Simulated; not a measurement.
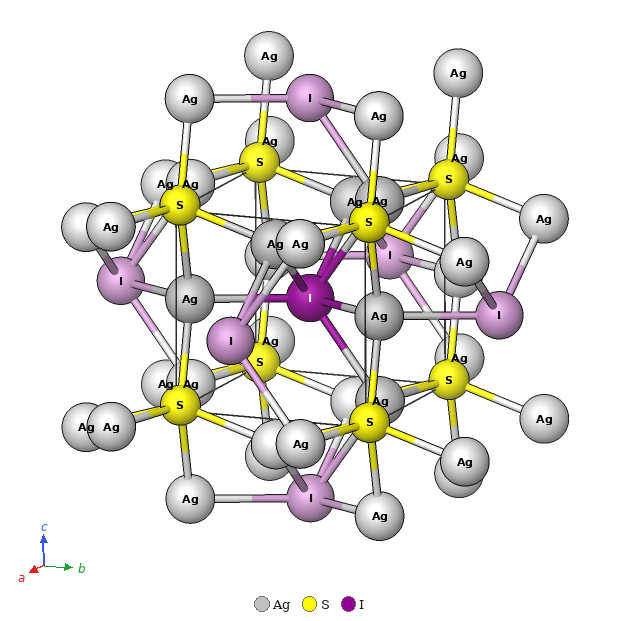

Ball-and-stick representation of a periodic structure, projected slightly off an axis. The lines enclose the simulation cell; boundary atoms appear with their images. The bonded neighbours beyond the faces are included, in fainter colours.

```
CELL_PARAMETERS angstrom
3.48349 2.01120 2.86485
-3.48349 2.01120 2.86485
0.00000 -4.02239 2.86485
ATOMIC_POSITIONS crystal
Ag 0.53355 0.88012 0.02238
Ag 0.02238 0.53355 0.88012
Ag 0.88012 0.02238 0.53355
S 0.03674 0.03674 0.03674
I 0.49611 0.49611 0.49611
```

Theory: DFT PBE, scalar-relativistic, plane waves, PAW. Numerical settings: plane waves up to 420 eV, a 6×6×6 mesh of k-points, Gaussian smearing of 0.02 eV, no spin polarisation.

### What net charge does each kind of atom have (Bader)?

Ag +0.33 e; S -0.67 e; I -0.31 e.

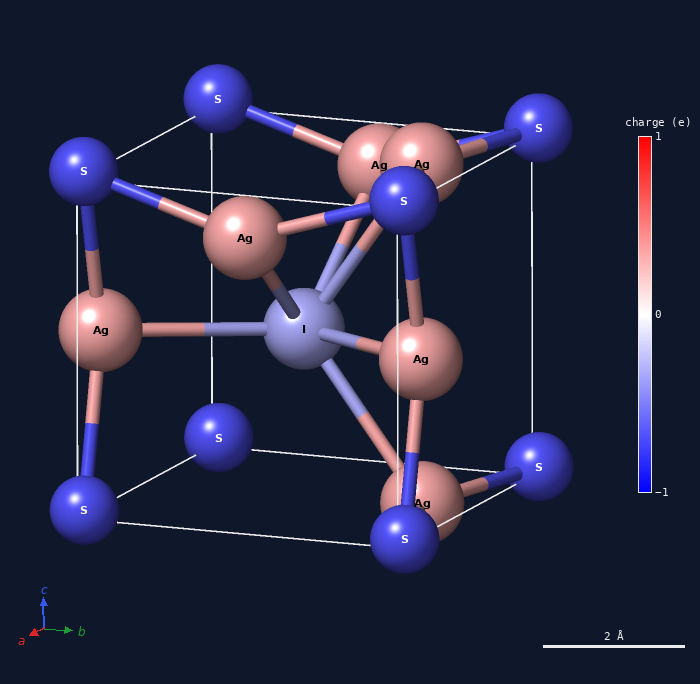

The atoms coloured by those charges.

Its origin is a structure as deposited in the Crystallography Open Database. Earlier steps of the study may have refined or changed the cell and positions. It was run through an electronic-structure code as a DFT input.

Timing: the PBE single point behind this (5 atoms in its input) took 2.5 min on one thread of Arm Neoverse V2, with a peak memory of 0.68 GiB. Command: `dft run input.yaml --threads 1 --pin off --max-ram 2560MiB --backend cpu --events-out ev --progress --plain --runs-dir out`. The host was shared, so the time is rough. The program was a development build.
